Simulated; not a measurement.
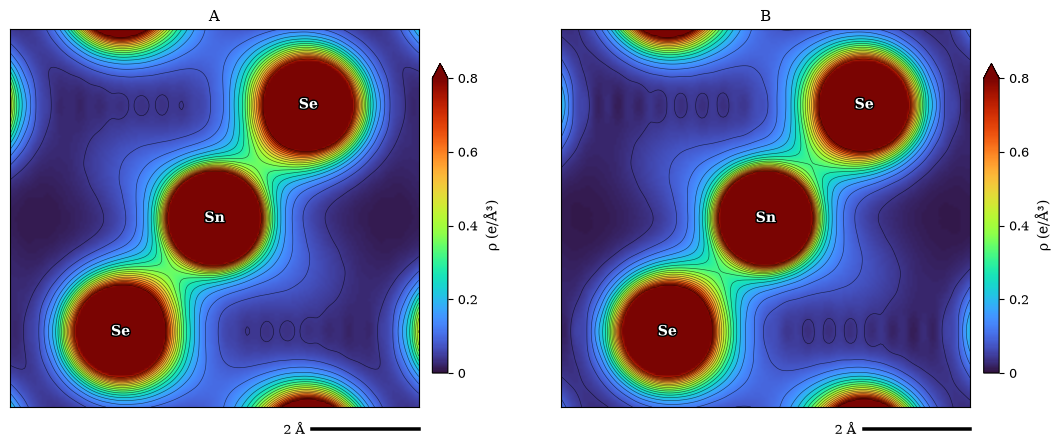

SnSe$_{2}$. The valence electron density of two cells that differ in size and shape, on the (110) plane of each (indices in the axes of the calculation cell), at one length scale and on one colour scale; one has 26.3 and the other 27.5 Å³ an atom.

All numbers below come from DFT PBE+D3(BJ), scalar-relativistic, plane waves, PAW.

The larger cell:

```
CELL_PARAMETERS angstrom
3.69600 0.00000 0.00000
-1.84800 3.20083 0.00000
0.00000 0.00000 6.98350
ATOMIC_POSITIONS crystal
Sn 0.00000 0.00000 0.00000
Se 0.33333 0.66667 0.26513
Se 0.66667 0.33333 0.73487
```

The smaller cell: a = 3.696 Å, b = 3.696 Å, c = 6.659 Å, α = 90.00°, β = 90.00°, γ = 120.00°.

**Which panel shows the smaller cell, and what does the compression change?**

Panel A is the smaller cell, by 5 % in volume. From the larger cell to the smaller, the shortest Sn–Se contact goes from 2.83 to 2.77 Å, and the density at its midpoint from 0.33 to 0.36 e/Å³; the pressure goes from −3.8 to −1.6 GPa.

Timing: of two timed runs behind this (PBE+D3(BJ) single point; inputs of 3 atoms), the shorter took 7 s of wall time and the longer 7.4 s, on one thread of Intel Xeon 6975P-C (Granite Rapids). The hosts were shared, and the program was a development build.
